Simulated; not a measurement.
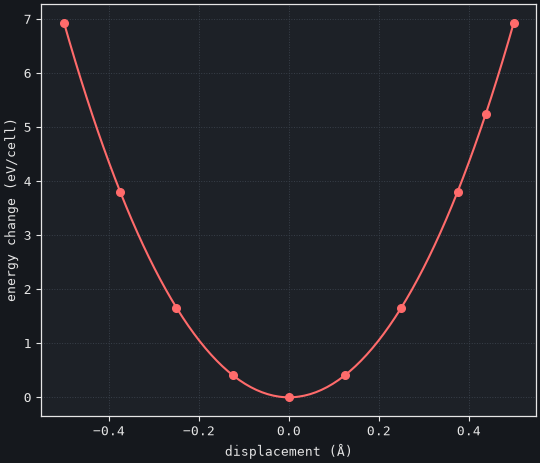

The plot gives the computed energy change against displacement for WS₂, space group P6_3/mmc (No. 194).

Structure:
```xyz
6
Lattice="3.1542 0.0000 0.0000 -1.5771 2.7316 0.0000 0.0000 0.0000 12.1399" Properties=species:S:1:pos:R:3 pbc="T T T"
W     0.0000    1.8211    3.0350
W     1.5771    0.9105    9.1049
S     0.0000    1.8211    7.5302
S     1.5771    0.9105    1.4603
S     0.0000    1.8211   10.6796
S     1.5771    0.9105    4.6097
```

Computed with an electronic-structure code: all atoms of one element of a crystal moved along a line, all else fixed, by plane-wave density functional theory with PAW datasets, free energies less that of the undisturbed cell; scalar-relativistic. Level: PBE with D3(BJ), no spin polarisation.

- wave cutoff: 420 eV
- k mesh: 12×12×4
- occupations: Gaussian
- smearing width: 0.05 eV
- k shift: (0, 0, 0) (mesh steps)
- start: relaxed
- moved element: S
- direction: (−0.6551, −0.3782, 0.6541) (Cartesian unit vector)

The points at displacement −0.375, −0.125, 0.25 and 0.5 follow from computed ones by symmetry.

Question: Does the undistorted structure sit at the bottom of the curve?

Answer: Yes: the energy rises on both sides of the starting structure, which is therefore a minimum along this path.

Question: What does the calculation give for the harmonic force constant k (E = k x²/2 near the start)?

Answer: 52.4 eV/Å².

Note: gap closes along the scan on a mesh chosen for the insulator.

The computed values:

| displacement (Å) | energy change (eV/cell) |
| --- | --- |
| −0.5000 | 6.94 |
| −0.3750 | 3.81 |
| −0.2500 | 1.66 |
| −0.1250 | 0.41 |
| 0.0000 | 0.00 |
| 0.1250 | 0.41 |
| 0.2500 | 1.66 |
| 0.3750 | 3.81 |
| 0.4375 | 5.24 |
| 0.5000 | 6.94 |

Run times: 6 of the runs behind this (PBE+D3(BJ) single point; inputs of 6 atoms) took 11 to 66 s of wall time each (median 48 s), on one thread of Intel Xeon Platinum 8259CL (Skylake/Cascade Lake). Launch command: `dft run input.yaml --threads 1 --pin off --max-ram 2560MiB --backend cpu --events-out ev --progress --plain --runs-dir out`. The hosts were shared, so the times are rough. The program was a development build.
